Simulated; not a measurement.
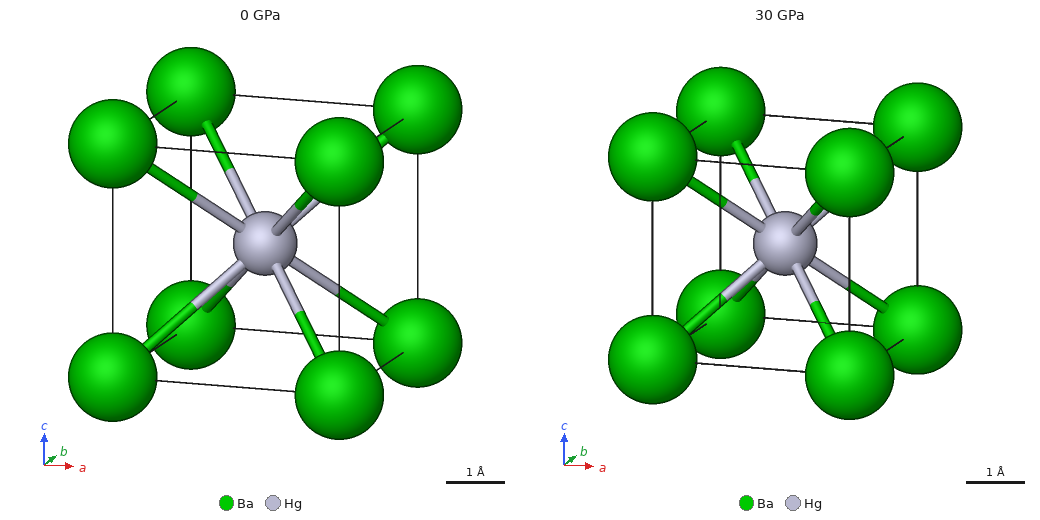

BaHg, caesium chloride (CsCl, B2) type, space group Pm-3m (No. 221), relaxed (cell and atoms) under a series of hydrostatic pressures; the conventional cell is drawn at the lowest and the highest, to one scale (sticks follow a distance rule). The start was a structure listed in the Materials Project. It needn't be the stable form of this composition.

Alike in all runs: unnamed code; functional r2SCAN; potentials built-in PAW; cutoff 500 eV; k mesh 7 × 7 × 7 on the run's cell of 2 atoms; occupations fermi-dirac, width 0.05 eV; no spin polarisation; no spin-orbit coupling.

| pressure (GPa) | volume (Å³/atom) | a (Å) |
| --- | --- | --- |
| 0.0 | 36.171 | 4.167 |
| 2.0 | ? | ? |
| 5.0 | 31.571 | 3.982 |
| 10.0 | 28.936 | 3.868 |
| 20.0 | 25.740 | 3.720 |
| 30.0 | 23.719 | 3.620 |

**What equation of state do the given rows imply, and what volume does it predict for the missing row?**

The fit gives V0 = 36.17 Å³/atom, B0 = 27 GPa and B0′ = 4.5, which puts the volume at 2.0 GPa at 33.93 Å³/atom. The run gave volume 33.933 Å³/atom; a 4.079 Å.

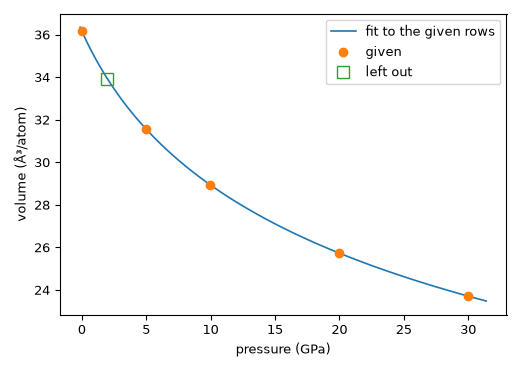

Volume against pressure, with the fit. The structure was kept in its own symmetry, so a change to another phase within this range wouldn't be seen.

Caveat: the plane-wave basis is chosen anew once the cell has moved, so the energies of steps on either side of that aren't comparable; the PAW data sets were made with another functional, which shifts forces and pressure a little; spin-orbit coupling is left out, which matters for Hg, if less for volumes and forces than for levels.

Run times: 6 timed runs behind this (r2SCAN cell relaxation; inputs of 2 atoms) took 8.1 to 14 s of wall time each (median 11 s), on 2 threads of Intel Xeon Platinum 8259CL (Skylake/Cascade Lake). Launch command: `dft run input.yaml --threads 2 --pin off --max-ram 5632MiB --backend cpu --events-out ev --progress --plain --runs-dir out`. The hosts were shared, and the program was a development build.
